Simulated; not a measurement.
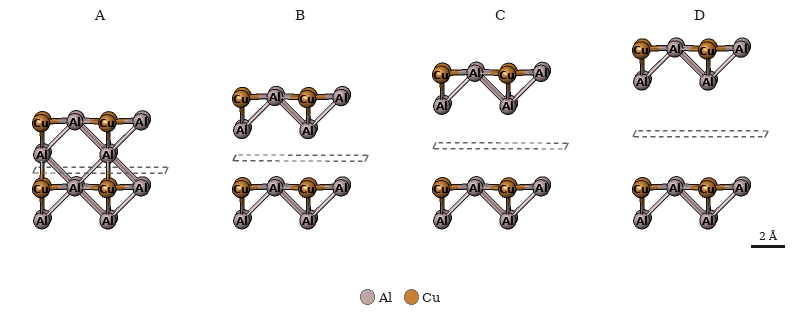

Frames of a one-coordinate scan of a crystal of Al2Cu (P4/mmm). The picture is a ball-and-stick view of the layers on both sides of the dashed plane, seen from the side, nearly along that plane.

These are results of an electronic-structure code, DFT PBEsol, scalar-relativistic, plane waves, PAW, not measurements. (plane-wave cutoff 420 eV; k-point mesh 11 × 16 × 4; occupations gaussian; smearing width 0.15 eV; no spin polarisation). Energies (free energies at the smearing named) are counted from the relaxed crystal.

Question: What is being scanned?

Answer: The crystal is pulled apart rigidly along the normal of the (1 0 0) plane of the conventional cell, at a cut between a plane of Al/Cu below and one of Al above, 2.04 Å apart. In the frames the opening is 0.00 Å (A), 1.50 Å (B), 3.00 Å (C), 4.50 Å (D). One cut stands in each cell, which starts 12.3 Å high; nothing is relaxed, and the dashed outline marks the cut. Their energies are 0.000 J/m², 1.887 J/m², 2.350 J/m², 2.393 J/m².

Cost: 12 of the runs behind this (PBEsol single point; inputs of 9 atoms) took 33 to 70 s of wall time each (median 53 s), on 2 threads of Intel Xeon at 2.7 GHz. The hosts were shared, so the times are rough. The program was a development build.
